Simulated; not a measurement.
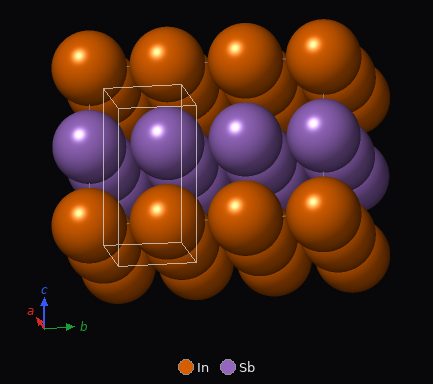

Structure drawing (space-filling), viewed from a general direction. Shown are 2×3×1 repeats of the conventional unit cell, one of them outlined in solid lines. Cell: a = 2.984 Å, b = 2.984 Å, c = 6.122 Å, α = 90.00°, β = 90.00°, γ = 90.00°.

Describe the arrangement of the atoms.

The material is InSb. The structure has P4/mmm (No. 123) symmetry and a primitive tetragonal lattice. Atoms per cell: 2 (1 In, 1 Sb).

Its origin is a structure listed in the Materials Project. The cell was then strained or its atoms displaced on purpose. A calculation with the program used it as input.

At this level of theory the cell isn't at rest (compressed, at 5 GPa), so its distances can differ from those at equilibrium, the more so the softer the solid.

Run time: the PBE single point behind this (2 atoms in its input) needed 22 s (wall time) on one thread (processor not recorded). The program was a development build.
